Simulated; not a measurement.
# FeSi32 (charge +1): nudged elastic band (part 4 of 4)

Continued. System: FeSi32 (defect cell, 33 atoms in the cell, total charge +1). Method: DFT PBEsol, scalar-relativistic, plane waves, PAW, spin-polarised; cutoff 420 eV, 2×2×2 k-mesh, Gaussian smearing of 0.02 eV, collinear spins. The structure derives from a Materials Project entry. It belongs to a series of runs on one base structure; here: climbing-image band for the jump of Fe by 2.32 A.

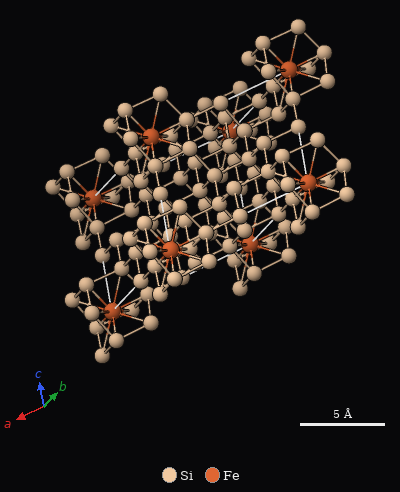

*The input geometry (ball-and-stick view of the cell of the calculation, seen at an oblique angle; bonded neighbours outside the cell are drawn too).*

What the program printed, continued
```
  k-point 3 ↓: bands = ["-78.7754", "-45.1908", "-45.1261", "-44.8753", "-5.2238", "-4.2603", "-4.1524", "-4.1093", "-4.0890", "-3.3282", "-3.3012", "-3.2818", "-3.2689", "-3.0736", "-2.4126", "-2.3677", "-2.3231", "-2.2954", "-1.2869", "-1.2748", "-1.2416", "-1.2237", "-0.1735", "-0.1400", "-0.1056", "-0.0329", "0.0025", "0.0888", "0.1150", "0.1225", "0.7138", "2.0052", "2.0479", "2.1261", "2.1765", "2.1924", "2.2285", "2.2365", "2.2708", "2.9582", "3.0002", "3.0177", "3.0872", "3.4450", "3.5711", "3.6118", "3.7194", "3.7780", "3.8168", "3.8689", "3.8790", "3.8984", "3.9104", "3.9424", "3.9986", "4.0213", "4.0398", "4.5487", "4.7258", "4.9838", "5.0198", "5.1193", "5.1330", "5.1978", "5.2054", "5.2932", "5.5463", "5.5820", "6.2919", "6.3998", "6.6395", "6.7804", "6.8367", "7.2539", "7.9842", "8.2823", "8.4205", "8.4583", "8.5385", "8.5533", "8.7708", "8.7885", "8.8592", "8.9004", "8.9462", "8.9769", "9.0466", "9.1443", "9.2777", "9.3547", "9.4261", "9.5303", "10.0182", "10.0407", "10.0723", "10.1159", "10.1784", "10.2698", "10.3351", "10.3465", "10.3621", "10.3885", "10.4181", "10.4648", "10.4841", "10.5333"]
this run last wrote the band of iteration 17 to [file]; this run last wrote the band within `neb.f_tol` of iteration 16 to [file]
--- NEB band (7 images, 17 band iterations, 883 SCF iterations, 64 more in tests of the images' electronic states and relaxations of end points) ---
  forward barrier  = 0.666670 eV
  backward barrier = 0.666670 eV
  lagrangian_above_aufbau_ev (what the smearing adds, to first order; not taken off the barriers): saddle image -0.000000 eV, end points -0.000000 and -0.000000 eV
  climbing image's point = of an order that was not read
  energies are F+E_penalty+E_count in eV, relative to image 0
  image     s (Å)  Δ vs image 0  max|band force component| (eV/Å)     M (μB)  M_abs (μB)
      0    0.0000      0.000000                                 —    +3.0000      3.3804
      1    0.3903      0.213885                          2.526e-2    +3.0000      3.3531
  *   2    0.7764      0.666670                          1.414e-2    +3.0000      3.2617
      3    1.2344      0.495826                          2.336e-2    +3.0000      3.2211
      4    1.6844      0.618128                          1.385e-3    +3.0000      3.2538
      5    2.1341      0.268797                          6.376e-4    +3.0000      3.3528
      6    2.5836      0.000000                                 —    +3.0000      3.3804
  climbing-image geometry (image 2):
  cell:  # Å, volume = 641.7696 Å³
    - [-5.4338342044, -5.4338342044, 5.4338342044]
    - [5.4338342044, -5.4338342044, -5.4338342044]
    - [5.4338342044, 5.4338342044, 5.4338342044]
  atoms:
    - { symbol: Si, position: [0.24993309838387706, 0.7485995716473769, 0.7466310949929348] }
    - { symbol: Si, position: [-0.0013172123351808396, 0.7386329375173448, -0.009439044034181387] }
    - { symbol: Si, position: [0.4993872888807896, 0.5006444616956477, 0.7520963944911969] }
    - { symbol: Si, position: [0.250688910759524, 0.5022436832740318, -0.00030296955621864075] }
    - { symbol: Si, position: [-0.0009772376258930654, 0.5000555306825037, 0.2517320760031929] }
    - { symbol: Si, position: [0.7511959128356062, 0.7509868106772994, 0.25431895689519485] }
    - { symbol: Si, position: [0.4996451331952044, 0.7499869478251242, 0.4980662026092389] }
    - { symbol: Si, position: [0.0022467410541963106, 0.0003133203523663086, 0.7560963322276127] }
    - { symbol: Si, position: [0.750109760111461, 0.2507676209197157, 0.7486484873506635] }
    - { symbol: Si, position: [0.5015193241692028, 0.25203039042294284, -0.001779150634577037] }
    - { symbol: Si, position: [0.2606979065011125, 0.2621480612838769, 0.25273382433701397] }
    - { symbol: Si, position: [0.0003536232724241084, 0.2495462819387522, 0.5034509857902478] }
    - { symbol: Si, position: [0.7486543146433016, 0.4982406517647049, 0.49767227537641867] }
    - { symbol: Si, position: [0.7335455007430909, 7.557077452191585e-5, -0.00964779166785329] }
    - { symbol: Si, position: [0.49933522944876224, 0.00024028142122652085, 0.2520006890336264] }
    - { symbol: Si, position: [0.248222340583913, 0.00023732186163791247, 0.5014131573191545] }
    - { symbol: Si, position: [0.2511417672951569, 0.7506853437928807, 0.4989017249958676] }
    - { symbol: Si, position: [8.890989431535731e-6, 0.7462931978738712, 0.745248767248593] }
    - { symbol: Si, position: [0.5055837515812152, 0.5061029584426491, 0.5078204064772973] }
    - { symbol: Si, position: [0.24931767700208904, 0.5006655814146165, 0.750070172298267] }
    - { symbol: Si, position: [-3.965676002282148e-5, 0.49490046888978145, 0.0021562704155838885] }
    - { symbol: Si, position: [0.7483669182300499, 0.747755001736533, 0.0032196697806101907] }
    - { symbol: Si, position: [0.4996349967848763, 0.7497505640056777, 0.2491125785452631] }
    - { symbol: Si, position: [-0.00035977289358912756, 0.0003173626067734525, 0.503911399365987] }
    - { symbol: Si, position: [0.7500643443302251, 0.250770797989996, 0.4997283572071926] }
    - { symbol: Si, position: [0.5006959614718165, 0.24985924811811966, 0.7483857245842395] }
    - { symbol: Si, position: [0.25391280952649015, 0.2541754623569351, -0.0005954630379170483] }
    - { symbol: Si, position: [0.0009008217191564319, 0.2529699549650662, 0.2556368070917104] }
    - { symbol: Si, position: [0.7488793593050813, 0.49980375832432866, 0.24966200569030914] }
    - { symbol: Si, position: [0.7487868449245327, 0.00028351714584909414, 0.7472993840019745] }
    - { symbol: Si, position: [0.4906532485371062, 0.0003843309512908677, 0.0009607325379553111] }
    - { symbol: Si, position: [0.24972744595911694, 0.0003472534144862751, 0.2519996743782896] }
    - { symbol: Fe, position: [-0.011331489724122616, 0.00039595921207232626, 0.07630026838511272] }
```

The last band as extended XYZ (Å, eV, eV/Å)
```
33
Lattice="-5.4338 -5.4338 5.4338 5.4338 -5.4338 -5.4338 5.4338 5.4338 5.4338" Properties=species:S:1:pos:R:3:forces:R:3 image=0 energy=-24341.90417
Si    6.7813   -1.3481    1.3483    0.0025  -0.0020   0.0024
Si    4.0467   -4.0698   -4.0459   -0.0003  -0.0006  -0.0009
Si    4.0794   -1.3602    4.0816    0.0024   0.0010   0.0007
Si    1.3743   -4.0748   -1.3741    0.0000   0.0002   0.0006
Si    4.0749   -1.3536   -1.3521   -0.0027  -0.0002  -0.0007
Si    1.3524   -6.7944    1.3538   -0.0008   0.0027  -0.0016
Si    4.0789   -4.0812    1.3600    0.0027  -0.0007  -0.0002
Si    4.0475    4.0470    4.0699   -0.0006   0.0008   0.0036
Si    1.3524   -1.3537    6.7941   -0.0009   0.0019  -0.0014
Si   -1.3492   -4.0856    1.3492    0.0010   0.0004  -0.0006
Si    1.3640   -1.3866    1.3869   -0.0037   0.0022  -0.0017
Si    4.0746    1.3525    1.3542   -0.0023   0.0007   0.0000
Si    1.3586   -4.0603    4.0603    0.0025   0.0025  -0.0024
Si   -4.0124   -4.0133    4.0124   -0.0051  -0.0033   0.0073
Si   -1.3489   -1.3487    4.0862    0.0010   0.0010  -0.0005
Si    1.3744    1.3742    4.0751   -0.0003  -0.0006   0.0005
Si    5.4337   -2.7199   -0.0010   -0.0004   0.0033  -0.0016
Si    8.1391    0.0111   -0.0107   -0.0058  -0.0012   0.0003
Si    2.7469   -2.7241    2.7245    0.0008   0.0017  -0.0020
Si    5.4337    0.0011    2.7200   -0.0008   0.0015  -0.0027
Si    2.7100   -2.6853   -2.7092    0.0008  -0.0007  -0.0017
Si    0.0165   -8.1643   -0.0170    0.0024  -0.0029   0.0003
Si    2.7141   -5.4326    0.0002    0.0006   0.0001   0.0016
Si    2.7102    2.7098    2.6862    0.0014   0.0019  -0.0004
Si    0.0015   -2.7190    5.4340    0.0005  -0.0019   0.0021
Si    2.7144    0.0000    5.4329    0.0008  -0.0013  -0.0008
Si    0.0108   -2.7296   -0.0107    0.0006   0.0016   0.0010
Si    2.7046    0.0171   -0.0166   -0.0039  -0.0003  -0.0001
Si    0.0015   -5.4338    2.7188    0.0008  -0.0023   0.0022
Si    0.0163    0.0173    8.1635    0.0021  -0.0012   0.0019
Si   -2.6630   -2.6615    2.6624    0.0008  -0.0012  -0.0006
Si    0.0109    0.0112    2.7299    0.0010  -0.0020  -0.0006
Fe    0.0273    0.0290   -0.0268    0.0030  -0.0012  -0.0038
33
Lattice="-5.4338 -5.4338 5.4338 5.4338 -5.4338 -5.4338 5.4338 5.4338 5.4338" Properties=species:S:1:pos:R:3:forces:R:3 image=1 energy=-24341.69029
Si    6.7705   -1.3645    1.3467    0.0337   0.0261   0.0171
Si    4.0075   -4.0519   -4.0502    0.1310   0.0286   0.0897
Si    4.0881   -1.3597    4.0799    0.0089  -0.0194   0.0262
Si    1.3654   -4.0900   -1.3706    0.0194   0.0225   0.0101
Si    4.0759   -1.3472   -1.3540   -0.0212   0.0087   0.0256
Si    1.3740   -6.7878    1.3727    0.0011  -0.0084  -0.0098
Si    4.0707   -4.0829    1.3447    0.0295   0.0176   0.0142
Si    4.0912    4.0905    4.0979    0.0081   0.0064  -0.0317
Si    1.3531   -1.3648    6.7798    0.0174   0.0293   0.0121
Si   -1.3625   -4.0984    1.3450    0.0261   0.0330   0.0187
Si    1.3842   -1.4288    1.3861    0.0270   0.1315   0.0876
Si    4.0815    1.3725    1.3717   -0.0091   0.0007  -0.0088
Si    1.3444   -4.0698    4.0635    0.0240   0.0196   0.0096
Si   -4.0243   -4.0241    3.9750    0.0602   0.0566   0.1289
Si   -1.3437   -1.3448    4.0685    0.0170   0.0165  -0.0084
Si    1.3730    1.3715    4.0699    0.0054   0.0058   0.0077
Si    5.4267   -2.7279   -0.0099    0.0253   0.0267   0.0004
Si    8.1255    0.0014   -0.0061    0.0787   0.0420   0.0192
Si    2.7567   -2.7423    2.7440    0.0125   0.0046  -0.0142
Si    5.4346   -0.0017    2.7106   -0.0024   0.0082   0.0184
Si    2.6949   -2.6799   -2.6904    0.0021   0.0122  -0.0142
Si    0.0281   -8.1339    0.0074    0.0600  -0.0512  -0.0136
Si    2.7144   -5.4398   -0.0069    0.0203   0.0022   0.0156
Si    2.7321    2.7301    2.7263   -0.0044  -0.0036   0.0030
Si   -0.0043   -2.7197    5.4272    0.0022   0.0186   0.0157
Si    2.7071   -0.0092    5.4238    0.0268   0.0268   0.0005
Si    0.0036   -2.7419   -0.0062    0.0418   0.0759   0.0197
Si    2.7348    0.0260    0.0074   -0.0533   0.0616  -0.0129
Si   -0.0007   -5.4341    2.7102    0.0090  -0.0031   0.0189
Si    0.0022    0.0009    8.1385    0.0439   0.0427   0.0455
Si   -2.6644   -2.6670    2.6650    0.0044   0.0051   0.0138
Si    0.0201    0.0184    2.7211    0.0353   0.0329   0.0052
Fe    0.2429    0.2385    0.1776   -0.6810  -0.6765  -0.5099
33
Lattice="-5.4338 -5.4338 5.4338 5.4338 -5.4338 -5.4338 5.4338 5.4338 5.4338" Properties=species:S:1:pos:R:3:forces:R:3 image=2 energy=-24341.23750
Si    6.7667   -1.3688    1.3474   -0.0015   0.0000  -0.0028
Si    3.9695   -4.0577   -4.0721   -0.0072  -0.0083   0.0024
Si    4.0936   -1.3472    4.0799    0.0030   0.0011   0.0035
Si    1.3653   -4.0930   -1.3686   -0.0025   0.0000  -0.0011
Si    4.0904   -1.3440   -1.3547    0.0006   0.0005   0.0042
Si    1.3808   -6.7807    1.3831    0.0023  -0.0007   0.0015
Si    4.0667   -4.0839    1.3461    0.0004   0.0004   0.0001
Si    4.0980    4.0946    4.1190   -0.0012   0.0037  -0.0052
Si    1.3547   -1.3706    6.7814   -0.0017   0.0002  -0.0015
Si   -1.3653   -4.1043    1.3460   -0.0006   0.0001  -0.0027
Si    1.3812   -1.4677    1.3654   -0.0129  -0.0057  -0.0100
Si    4.0897    1.3778    1.3816   -0.0004   0.0005   0.0012
Si    1.3436   -4.0712    4.0650   -0.0011  -0.0021  -0.0002
Si   -4.0380   -4.0388    3.9331    0.0015  -0.0068  -0.0125
Si   -1.3427   -1.3453    4.0813    0.0017  -0.0013   0.0004
Si    1.3771    1.3745    4.0721    0.0005   0.0002  -0.0003
Si    5.4254   -2.7328   -0.0035    0.0010  -0.0026  -0.0002
Si    8.1047   -0.0057   -0.0056    0.0006   0.0003   0.0009
Si    2.7622   -2.7379    2.7566    0.0022   0.0024   0.0033
Si    5.4415    0.0005    2.7100    0.0014  -0.0019  -0.0001
Si    2.7011   -2.6773   -2.6777    0.0020   0.0038   0.0011
Si    0.0142   -8.1122    0.0208   -0.0061   0.0018  -0.0029
Si    2.7127   -5.4353   -0.0054   -0.0008   0.0026  -0.0012
Si    2.7418    2.7384    2.7345    0.0011  -0.0007   0.0018
Si    0.0024   -2.7229    5.4285    0.0001  -0.0010   0.0005
Si    2.7036   -0.0118    5.4296   -0.0003  -0.0002   0.0015
Si   -0.0018   -2.7641   -0.0047    0.0054  -0.0024   0.0045
Si    2.7588    0.0096    0.0194   -0.0037   0.0007   0.0003
Si    0.0032   -5.4285    2.7101   -0.0016   0.0012  -0.0018
Si   -0.0065   -0.0096    8.1279   -0.0006  -0.0017  -0.0005
Si   -2.6588   -2.6630    2.6693    0.0006   0.0023   0.0031
Si    0.0142    0.0105    2.7244    0.0024   0.0048  -0.0023
Fe    0.4783    0.4740    0.3509    0.0152   0.0087   0.0150
33
Lattice="-5.4338 -5.4338 5.4338 5.4338 -5.4338 -5.4338 5.4338 5.4338 5.4338" Properties=species:S:1:pos:R:3:forces:R:3 image=4 energy=-24341.28604
Si    6.7998   -1.3338    1.3615   -0.0084  -0.0180   0.0027
Si    4.0615   -4.0901   -4.0930   -0.0613   0.0173   0.0164
Si    4.0268   -1.3501    4.0153    0.0450   0.0118   0.0481
Si    1.3713   -4.0751   -1.3369    0.0035  -0.0077  -0.0183
Si    4.0918   -1.4153   -1.4187    0.0098   0.0488   0.0486
Si    1.3711   -6.7279    1.3604    0.0242  -0.0160   0.0252
Si    4.1064   -4.0684    1.3548   -0.0169   0.0016  -0.0070
Si    4.0338    4.0261    4.0228    0.0513   0.0524   0.0524
Si    1.3721   -1.3330    6.7885    0.0021  -0.0191  -0.0068
Si   -1.3279   -4.0747    1.3618   -0.0165  -0.0085   0.0020
Si    1.3509   -1.3777    1.3404    0.0158  -0.0669   0.0195
Si    4.1461    1.3641    1.3605   -0.0154   0.0247   0.0252
Si    1.3656   -4.0693    4.0964   -0.0076   0.0033  -0.0174
Si   -4.0841   -4.0913    4.0532    0.0180   0.0211  -0.0675
Si   -1.4078   -1.4160    4.0811    0.0461   0.0494   0.0109
Si    1.3705    1.3636    4.1352    0.0250   0.0253  -0.0144
Si    5.4453   -2.6887    0.0181    0.0011  -0.0164  -0.0009
Si    8.1658   -0.0274   -0.0308   -0.0351   0.0117   0.0120
Si    2.6972   -2.7412    2.6873    0.0488   0.0094   0.0480
Si    5.4625    0.0042    2.7415   -0.0009   0.0017  -0.0157
Si    2.6983   -2.7428   -2.7464    0.0126   0.0474   0.0478
Si   -0.0032   -8.0158   -0.0112    0.0350  -0.0275   0.0267
Si    2.7524   -5.4124   -0.0001   -0.0174  -0.0008   0.0035
Si    2.6687    2.6622    2.6585    0.0587   0.0578   0.0581
Si    0.0291   -2.6889    5.4347   -0.0018  -0.0161   0.0016
Si    2.7528    0.0041    5.4509   -0.0179   0.0022   0.0006
Si   -0.0202   -2.7089   -0.0297    0.0113  -0.0351   0.0099
Si    2.8598   -0.0097   -0.0129   -0.0325   0.0328   0.0326
Si    0.0107   -5.4120    2.7413    0.0025  -0.0010  -0.0156
Si   -0.0207   -0.0269    8.1544    0.0121   0.0108  -0.0334
Si   -2.7377   -2.7439    2.6901    0.0504   0.0493   0.0081
Si   -0.0041   -0.0091    2.8487    0.0366   0.0282  -0.0280
Fe    0.8746    0.8673    0.8645   -0.2783  -0.2741  -0.2749
33
Lattice="-5.4338 -5.4338 5.4338 5.4338 -5.4338 -5.4338 5.4338 5.4338 5.4338" Properties=species:S:1:pos:R:3:forces:R:3 image=5 energy=-24341.63537
Si    6.8053   -1.3432    1.3617   -0.0040  -0.0418  -0.0190
Si    4.0652   -4.0956   -4.0970   -0.0096  -0.0306  -0.0313
Si    4.0411   -1.3401    4.0250    0.0216   0.0141   0.0084
Si    1.3709   -4.0705   -1.3436   -0.0207  -0.0014  -0.0389
Si    4.1062   -1.4094   -1.4110    0.0223   0.0024   0.0024
Si    1.3668   -6.7577    1.3556   -0.0320  -0.1006  -0.0333
Si    4.0974   -4.0698    1.3608   -0.0455  -0.0187  -0.0026
Si    4.0533    4.0441    4.0426    0.0370   0.0376   0.0375
Si    1.3715   -1.3415    6.7951   -0.0216  -0.0394  -0.0008
Si   -1.3367   -4.0708    1.3622   -0.0451  -0.0036  -0.0184
Si    1.3507   -1.3642    1.3305   -0.0205   0.0236  -0.0481
Si    4.1181    1.3568    1.3550   -0.1005  -0.0359  -0.0356
Si    1.3712   -4.0708    4.0889   -0.0035  -0.0186  -0.0414
Si   -4.0839   -4.1025    4.0682   -0.0188  -0.0470   0.0232
Si   -1.3933   -1.4078    4.0925    0.0224   0.0094   0.0133
Si    1.3664    1.3570    4.1075   -0.0313  -0.0332  -0.0993
Si    5.4449   -2.6996    0.0161   -0.0209  -0.0460  -0.0255
Si    8.1641   -0.0204   -0.0221   -0.0250   0.0054   0.0056
Si    2.7038   -2.7230    2.6951   -0.0003   0.0380   0.0028
Si    5.4593    0.0031    2.7327   -0.0287  -0.0177  -0.0449
Si    2.7133   -2.7365   -2.7383    0.0238   0.0036   0.0039
Si   -0.0323   -8.0658   -0.0231   -0.1035  -0.1587  -0.0538
Si    2.7450   -5.4175   -0.0019   -0.0415  -0.0295  -0.0248
Si    2.6883    2.6811    2.6792    0.0369   0.0400   0.0403
Si    0.0258   -2.6994    5.4354   -0.0293  -0.0451  -0.0177
Si    2.7451    0.0003    5.4478   -0.0418  -0.0257  -0.0284
Si   -0.0114   -2.7107   -0.0188    0.0057  -0.0200   0.0115
Si    2.8223   -0.0358   -0.0374   -0.1281  -0.0897  -0.0902
Si    0.0105   -5.4159    2.7324   -0.0200  -0.0256  -0.0455
Si   -0.0117   -0.0176    8.1548    0.0062   0.0122  -0.0189
Si   -2.7307   -2.7376    2.7098    0.0008   0.0038   0.0371
Si   -0.0329   -0.0223    2.8003   -0.1023  -0.0526  -0.1587
Fe    1.1310    1.1126    1.1116    0.7176   0.6910   0.6910
33
Lattice="-5.4338 -5.4338 5.4338 5.4338 -5.4338 -5.4338 5.4338 5.4338 5.4338" Properties=species:S:1:pos:R:3:forces:R:3 image=6 energy=-24341.90417
Si    6.7932   -1.3555    1.3586    0.0016  -0.0033   0.0004
Si    4.0624   -4.0865   -4.0862    0.0006   0.0020  -0.0010
Si    4.0678   -1.3513    4.0454    0.0020  -0.0017  -0.0008
Si    1.3583   -4.0766   -1.3557   -0.0016  -0.0001  -0.0006
Si    4.1298   -1.4138   -1.4124    0.0006   0.0012  -0.0008
Si    1.3692   -6.7796    1.3477   -0.0010  -0.0016  -0.0006
Si    4.0723   -4.0765    1.3586    0.0027  -0.0015   0.0008
Si    4.1061    4.0825    4.0821    0.0004  -0.0019  -0.0014
Si    1.3582   -1.3563    6.7908   -0.0021   0.0019  -0.0005
Si   -1.3604   -4.0754    1.3570   -0.0022   0.0023  -0.0008
Si    1.3754   -1.3449    1.3419   -0.0003   0.0029  -0.0024
Si    4.0626    1.3412    1.3421   -0.0019   0.0012  -0.0021
Si    1.3594   -4.0754    4.0778    0.0008   0.0013  -0.0008
Si   -4.0587   -4.0925    4.0877    0.0001   0.0003   0.0039
Si   -1.3662   -1.3901    4.0823    0.0017   0.0007  -0.0008
Si    1.3692    1.3474    4.0870   -0.0003   0.0012   0.0058
Si    5.4440   -2.7272    0.0110   -0.0024   0.0020  -0.0025
Si    8.1510   -0.0158   -0.0160   -0.0005   0.0006   0.0003
Si    2.7106   -2.7152    2.7129   -0.0007  -0.0010  -0.0024
Si    5.4322    0.0058    2.7134    0.0002   0.0007  -0.0027
Si    2.7061   -2.7267   -2.7265    0.0005  -0.0010  -0.0010
Si   -0.0284   -8.1226   -0.0055    0.0017  -0.0022   0.0037
Si    2.7326   -5.4344   -0.0158   -0.0006  -0.0002   0.0000
Si    2.7224    2.7453    2.7448   -0.0036  -0.0008   0.0006
Si   -0.0018   -2.7217    5.4399    0.0014  -0.0019   0.0009
Si    2.7320   -0.0151    5.4337    0.0024  -0.0025  -0.0025
Si    0.0046   -2.7148    0.0061    0.0016  -0.0027   0.0008
Si    2.7799   -0.0621   -0.0629   -0.0073   0.0033   0.0051
Si    0.0093   -5.4236    2.7077    0.0006  -0.0004  -0.0010
Si    0.0042    0.0059    8.1515    0.0000  -0.0007   0.0023
Si   -2.7233   -2.7218    2.7174    0.0007   0.0002   0.0027
Si   -0.0295   -0.0055    2.7456    0.0009   0.0006   0.0003
Fe    1.3852    1.3295    1.3312    0.0038   0.0012  -0.0030
```

Summary

| quantity | value |
| --- | --- |
| outcome | converged |
| barrier, forward | 0.667 eV |
| barrier, backward | 0.667 eV |
| electrons treated | 143 |
| hardware | 8 threads of Intel Xeon @ 2.50GHz (Skylake/Cascade Lake), 32 GiB of memory available, shared host |
| wall time | 16 min (CPU time 1.8 h) |
| peak memory | 4.2 GiB |

The electronic state found may not be the lowest one. Notes on the run: a screening estimate came out negative during mixing. The order of the saddle point was not checked.
